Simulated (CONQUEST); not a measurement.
**Geometry relaxation, with input and output: LaAg (part 1 of 2)**

LaAg (P1, 2 atoms in the cell), computed with Kohn-Sham DFT of a periodic cell, PBEint, PseudoDojo NC PBEsol, spin-polarised (CONQUEST 1.3).

The structure derives from an entry of the Crystallography Open Database. It belongs to a series of runs on one base structure; here: atoms moved at random by about 0.1 A.

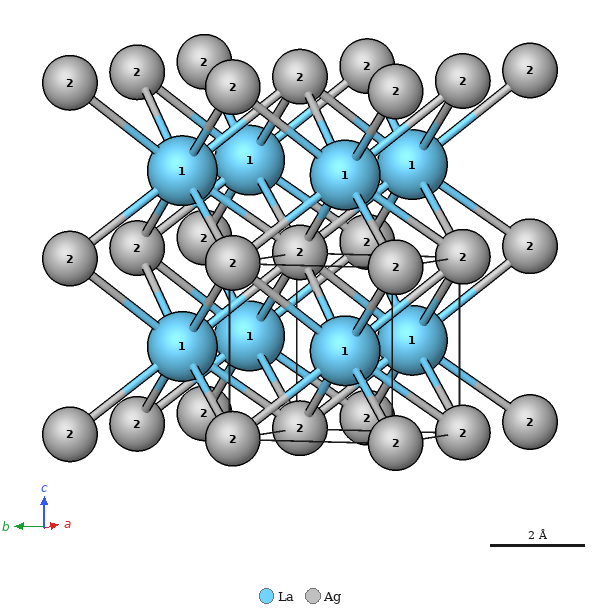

Figure 1. The starting structure (ball-and-stick view of the cell of the calculation, repeated 2 × 2 × 2, seen at an oblique angle; atoms are numbered from 1 in the order of the input). Near neighbours in the crystal (not all of them lie inside the picture): La has 8 Ag at 3.07 to 3.45 Å; Ag has 8 La at 3.07 to 3.45 Å.

The input
```
IO.Title LaAg
IO.Coordinates coords.dat
IO.FractionalAtomicCoords F
IO.Iprint 2
IO.Iprint_init 1
General.NumberOfSpecies 2
General.PseudopotentialType hamann
General.DistanceUnits A
General.FunctionalType -60062
General.DifferentFunctional T
AtomMove.TypeOfRun sqnm
AtomMove.FullStress T
Grid.GridCutoff 80
DM.SolutionMethod diagon
Diag.MPMesh T
Diag.GammaCentred T
Diag.MPMeshX 4
Diag.MPMeshY 4
Diag.MPMeshZ 4
Diag.kT 0.00734986
minE.SCTolerance 1e-6
Diag.SmearingType 1
Diag.MPOrder 1
SC.MaxIters 100
IO.AtomChargeOutput T
Spin.SpinPolarised T
Spin.FixSpin T
SC.LinearMixingFactor 0.3
SC.MaxPulay 8
Spin.Magn 0
AtomMove.NumSteps 30
AtomMove.WriteExtXYZ T
AtomMove.OutputFreq 1
AtomMove.WriteXSF F
AtomMove.MaxForceTol 1e-3
%block ChemicalSpeciesLabel
1 138.910 La
2 107.870 Ag
%endblock
```

Hardware: 1 thread of Intel Xeon @ 2.50GHz (Skylake/Cascade Lake), 16 GiB of memory available, shared host.

Launch command:
```bash
Conquest
```

Log
```
Simulation cell dimensions:     3.7600 A  x     3.7600 A  x     3.7600 A

      Atomic coordinates (A )
         Atom         X         Y         Z  Species
            1    3.6580    3.5666    3.4467        1
            2    6.9556    6.8998    0.0394        2

         Monkhorst-Pack mesh:   4 x   4 x   4 gamma-centred
        This calculation includes non-local pseudopotentials,
         with a maximum core radius of      7.86147460

    Job title: LaAg
    Job to be run: SQNM atomic relaxation

    Ground state search:
      Support functions represented with PAO basis
      1:1 PAO to SF mapping
      Spin-polarised electrons; population difference fixed at   0.000000
      Solving for the K matrix using diagonalisation
      Using order  1 Methfessel-Paxton smearing

    Integration grid size:     32 x   32 x   32

    Integration grid spacing:  0.117 A  x 0.117 A  x 0.117 A

    Number of species:  2
    --------------------------------------------------------
    |   #  mass (au)  Charge (e)  SF Rad (A )  NSF  Label  |
    --------------------------------------------------------
    |   1    138.910      11.000        4.347   10  La     |
    |   2    107.870      19.000        3.995   10  Ag     |
    --------------------------------------------------------
          SCF tolerance:                 0.00000100
          SCF iterations:               100

    LibXC version:  6. 2. 2
    Using the GGA functional PBE for hybrid interfaces
    Using the GGA functional PBE for hybrid interfaces

           radial cut-off to be used is taken to be max PAO cut-off radius for this species:    7.861475

           greatest ang. mom. for making density from PAOs:  2

           radial cut-off to be used is taken to be max PAO cut-off radius for this species:    7.246516

           greatest ang. mom. for making density from PAOs:  2
    Minimum blocs/proc is      512. Maximum blocs/proc is      512
    set_atom_dens: In set_atomic_density, electrons (spin=1):      15.000000000000
    set_atom_dens: In set_atomic_density, electrons (spin=2):      15.000000000000
 matrix_size & matrix_size_padH =           20          20

    Screened ion int: energy:    -153.046411061418 Ha

    sqnm: starting SQNM atomic relaxation
    sqnm: Tolerance:   0.0010 Ha/A  Maximum steps:   30
      PulayMixSC: Starting Pulay mixing, A_up =  0.300 A_dn =  0.300
      PulayMixSC: Spin populations are fixed.
          Harris-Foulkes Energy            :      -189.945976975133306 Ha
          Free Energy (E-TS)               :      -189.946258671260352 Ha
      PulayMixSC: Pulay iteration     1 residual:              0.24753E-02
          Harris-Foulkes Energy            :      -189.931471069697153 Ha
          Free Energy (E-TS)               :      -189.931575306906154 Ha
      PulayMixSC: Pulay iteration     2 residual:              0.66015E-03
          Harris-Foulkes Energy            :      -189.930688213505647 Ha
          Free Energy (E-TS)               :      -189.930780311145895 Ha
      PulayMixSC: Pulay iteration     3 residual:              0.25612E-03
          Harris-Foulkes Energy            :      -189.930723196652764 Ha
          Free Energy (E-TS)               :      -189.930819647302684 Ha
      PulayMixSC: Pulay iteration     4 residual:              0.12088E-03
          Harris-Foulkes Energy            :      -189.930672352249246 Ha
          Free Energy (E-TS)               :      -189.930764916495463 Ha
      PulayMixSC: Pulay iteration     5 residual:              0.62758E-05
          Harris-Foulkes Energy            :      -189.930672600873379 Ha
          Free Energy (E-TS)               :      -189.930765235994386 Ha
      PulayMixSC: Pulay iteration     6 residual:              0.22617E-05
          Harris-Foulkes Energy            :      -189.930672234110517 Ha
          Free Energy (E-TS)               :      -189.930764891410377 Ha
      PulayMixSC: Pulay iteration     7 residual:              0.29851E-06
      PulayMixSC: Reached SCF tolerance of  0.29851E-06 after      7 iterations
      | Number of electrons (u/d)=        15.000021       15.000021
      | GS Energy with kT -> 0   =      -189.930734005643757 Ha
      | Free Energy as E-TS      =      -189.930764891410377 Ha
      |* Harris-Foulkes energy   =      -189.930672234110517 Ha
      |* DFT total energy        =      -189.930672233811293 Ha

      force: Forces on atoms (Ha/A )
      force:  Atom   X              Y              Z
      force:     1  -0.0195962220  -0.0168149562   0.0115311058
      force:     2   0.0194410927   0.0173743915  -0.0103719314

      force: Maximum force :        0.01959622(Ha/A ) on atom         1 in x direction
      force: Force Residual:        0.02817023 Ha/A
      force: Total stress:         -2.55570506    -0.57095766     0.32559753 GPa
                            -0.57095766    -2.30645775     0.34615694
                             0.32559753     0.34615694    -2.57156212
      force: Average pressure:      2.47790831 GPa

      get_E_and_F: Change in energy during last step of electronic optimisation:  0.36676E-06

    GeomOpt - Iter:    0 MaxF:   0.01959622 Ha/A  E:    -189.93067223 Ha dE:     0.00000000 Ha

      back_lm: Initial energy is      -189.930672 Ha
      PulayMixSC: Starting Pulay mixing, A_up =  0.300 A_dn =  0.300
      PulayMixSC: Spin populations are fixed.
          Harris-Foulkes Energy            :      -189.931109400109506 Ha
          Free Energy (E-TS)               :      -189.931189117379489 Ha
      PulayMixSC: Pulay iteration     1 residual:              0.13724E-04
          Harris-Foulkes Energy            :      -189.931108968149715 Ha
          Free Energy (E-TS)               :      -189.931188576396465 Ha
      PulayMixSC: Pulay iteration     2 residual:              0.76884E-05
          Harris-Foulkes Energy            :      -189.931109066621417 Ha
          Free Energy (E-TS)               :      -189.931188604781084 Ha
      PulayMixSC: Pulay iteration     3 residual:              0.28617E-05
          Harris-Foulkes Energy            :      -189.931109081506406 Ha
          Free Energy (E-TS)               :      -189.931188643798293 Ha
      PulayMixSC: Pulay iteration     4 residual:              0.16292E-06
      PulayMixSC: Reached SCF tolerance of  0.16292E-06 after      4 iterations
      | Number of electrons (u/d)=        15.000020       15.000020
      | GS Energy with kT -> 0   =      -189.931162123034341 Ha
      | Free Energy as E-TS      =      -189.931188643798293 Ha
      |* Harris-Foulkes energy   =      -189.931109081506406 Ha
      |* DFT total energy        =      -189.931109081406959 Ha
      get_E_and_F: Change in energy during last step of electronic optimisation: -0.14885E-07

      force: Forces on atoms (Ha/A )
      force:  Atom   X              Y              Z
      force:     1  -0.0178279904  -0.0152392867   0.0104067819
      force:     2   0.0175806041   0.0161623151  -0.0093380887

      force: Maximum force :        0.01782799(Ha/A ) on atom         1 in x direction
      force: Force Residual:        0.02565026 Ha/A
      force: Total stress:         -2.58674063    -0.49517197     0.28266815 GPa
                            -0.49517197    -2.19354037     0.30041004
                             0.28266815     0.30041004    -2.47168761
      force: Average pressure:      2.41732287 GPa

      back_lm: Exit after    1 iterations with energy      -189.931109 Ha

      Simulation cell dimensions:     3.7600 A  x     3.7600 A  x     3.7600 A

      Atomic coordinates (A )
         Atom         X         Y         Z  Species
            1    3.6477    3.5577    3.4528        1
            2    6.9659    6.9090    0.0339        2
    sqnm: search direction has magnitude          0.01003683

    GeomOpt - Iter:    1 MaxF:   0.01782799 Ha/A  E:    -189.93110908 Ha dE:    -0.00043685 Ha

    Force Residual:              0.02565026 Ha/A
    Maximum force:               0.01782799 Ha/A
    Force tolerance:             0.00188973 Ha/A
    Energy change:              -0.00043685 Ha
      single_step: initial energy is      -189.931109 Ha
      PulayMixSC: Starting Pulay mixing, A_up =  0.300 A_dn =  0.300
      PulayMixSC: Spin populations are fixed.
          Harris-Foulkes Energy            :      -189.931382264570459 Ha
          Free Energy (E-TS)               :      -189.931453588735138 Ha
      PulayMixSC: Pulay iteration     1 residual:              0.88615E-05
          Harris-Foulkes Energy            :      -189.931382203650941 Ha
          Free Energy (E-TS)               :      -189.931453478097723 Ha
      PulayMixSC: Pulay iteration     2 residual:              0.50120E-05
          Harris-Foulkes Energy            :      -189.931382303136644 Ha
          Free Energy (E-TS)               :      -189.931453547333234 Ha
      PulayMixSC: Pulay iteration     3 residual:              0.18528E-05
          Harris-Foulkes Energy            :      -189.931382015537963 Ha
          Free Energy (E-TS)               :      -189.931453275660573 Ha
      PulayMixSC: Pulay iteration     4 residual:              0.11183E-06
      PulayMixSC: Reached SCF tolerance of  0.11183E-06 after      4 iterations
      | Number of electrons (u/d)=        15.000021       15.000021
      | GS Energy with kT -> 0   =      -189.931429522286379 Ha
      | Free Energy as E-TS      =      -189.931453275660573 Ha
      |* Harris-Foulkes energy   =      -189.931382015537963 Ha
      |* DFT total energy        =      -189.931382015485951 Ha
      get_E_and_F: Change in energy during last step of electronic optimisation:  0.28760E-06

      force: Forces on atoms (Ha/A )
      force:  Atom   X              Y              Z
      force:     1  -0.0167923733  -0.0144554164   0.0097375441
      force:     2   0.0164396974   0.0153007358  -0.0086944137

      force: Maximum force :        0.01679237(Ha/A ) on atom         1 in x direction
      force: Force Residual:        0.02414261 Ha/A
      force: Total stress:         -2.52450390    -0.43786477     0.27093373 GPa
                            -0.43786477    -2.13457330     0.28999964
                             0.27093373     0.28999964    -2.37321289
      force: Average pressure:      2.34409670 GPa

      Simulation cell dimensions:     3.7600 A  x     3.7600 A  x     3.7600 A

      Atomic coordinates (A )
         Atom         X         Y         Z  Species
            1    3.6407    3.5518    3.4569        1
            2    6.9728    6.9154    0.0303        2
    sqnm: search direction has magnitude          0.00942335

    GeomOpt - Iter:    2 MaxF:   0.01679237 Ha/A  E:    -189.93138202 Ha dE:    -0.00027293 Ha

    Force Residual:              0.02414261 Ha/A
    Maximum force:               0.01679237 Ha/A
    Force tolerance:             0.00188973 Ha/A
    Energy change:              -0.00027293 Ha
      single_step: initial energy is      -189.931382 Ha
      PulayMixSC: Starting Pulay mixing, A_up =  0.300 A_dn =  0.300
      PulayMixSC: Spin populations are fixed.
          Harris-Foulkes Energy            :      -189.931623626186024 Ha
          Free Energy (E-TS)               :      -189.931687489181257 Ha
      PulayMixSC: Pulay iteration     1 residual:              0.80150E-05
          Harris-Foulkes Energy            :      -189.931623533710024 Ha
          Free Energy (E-TS)               :      -189.931687365421141 Ha
      PulayMixSC: Pulay iteration     2 residual:              0.45727E-05
          Harris-Foulkes Energy            :      -189.931623380874726 Ha
          Free Energy (E-TS)               :      -189.931687195739983 Ha
      PulayMixSC: Pulay iteration     3 residual:              0.16824E-05
          Harris-Foulkes Energy            :      -189.931623653384293 Ha
          Free Energy (E-TS)               :      -189.931687481753983 Ha
      PulayMixSC: Pulay iteration     4 residual:              0.10281E-06
      PulayMixSC: Reached SCF tolerance of  0.10281E-06 after      4 iterations
      | Number of electrons (u/d)=        15.000021       15.000021
      | GS Energy with kT -> 0   =      -189.931666205630734 Ha
      | Free Energy as E-TS      =      -189.931687481753983 Ha
      |* Harris-Foulkes energy   =      -189.931623653384293 Ha
      |* DFT total energy        =      -189.931623653339443 Ha
      get_E_and_F: Change in energy during last step of electronic optimisation: -0.27251E-06

      force: Forces on atoms (Ha/A )
      force:  Atom   X              Y              Z
      force:     1  -0.0157809944  -0.0135480139   0.0091162727
      force:     2   0.0154497316   0.0145284549  -0.0081572751

      force: Maximum force :        0.01578099(Ha/A ) on atom         1 in x direction
      force: Force Residual:        0.02271570 Ha/A
      force: Total stress:         -2.41605495    -0.38714990     0.24804113 GPa
                            -0.38714990    -2.13020953     0.27056374
                             0.24804113     0.27056374    -2.32136315
      force: Average pressure:      2.28920921 GPa

      Simulation cell dimensions:     3.7600 A  x     3.7600 A  x     3.7600 A

      Atomic coordinates (A )
         Atom         X         Y         Z  Species
            1    3.6341    3.5461    3.4606        1
            2    6.9792    6.9214    0.0269        2
    sqnm: search direction has magnitude          0.00886007

    GeomOpt - Iter:    3 MaxF:   0.01578099 Ha/A  E:    -189.93162365 Ha dE:    -0.00024164 Ha

    Force Residual:              0.02271570 Ha/A
    Maximum force:               0.01578099 Ha/A
    Force tolerance:             0.00188973 Ha/A
    Energy change:              -0.00024164 Ha
      single_step: initial energy is      -189.931624 Ha
      PulayMixSC: Starting Pulay mixing, A_up =  0.300 A_dn =  0.300
      PulayMixSC: Spin populations are fixed.
          Harris-Foulkes Energy            :      -189.931837038676946 Ha
          Free Energy (E-TS)               :      -189.931894238234776 Ha
      PulayMixSC: Pulay iteration     1 residual:              0.72775E-05
          Harris-Foulkes Energy            :      -189.931837240184763 Ha
          Free Energy (E-TS)               :      -189.931894420805207 Ha
      PulayMixSC: Pulay iteration     2 residual:              0.41858E-05
          Harris-Foulkes Energy            :      -189.931837191131848 Ha
          Free Energy (E-TS)               :      -189.931894363904604 Ha
      PulayMixSC: Pulay iteration     3 residual:              0.15316E-05
          Harris-Foulkes Energy            :      -189.931836973633438 Ha
          Free Energy (E-TS)               :      -189.931894158525040 Ha
      PulayMixSC: Pulay iteration     4 residual:              0.95252E-07
      PulayMixSC: Reached SCF tolerance of  0.95252E-07 after      4 iterations
      | Number of electrons (u/d)=        15.000022       15.000022
      | GS Energy with kT -> 0   =      -189.931875096894515 Ha
      | Free Energy as E-TS      =      -189.931894158525040 Ha
      |* Harris-Foulkes energy   =      -189.931836973633438 Ha
      |* DFT total energy        =      -189.931836973592823 Ha
      get_E_and_F: Change in energy during last step of electronic optimisation:  0.21750E-06

      force: Forces on atoms (Ha/A )
      force:  Atom   X              Y              Z
      force:     1  -0.0148592574  -0.0125741666   0.0084279955
      force:     2   0.0145908003   0.0137368868  -0.0077490836
```
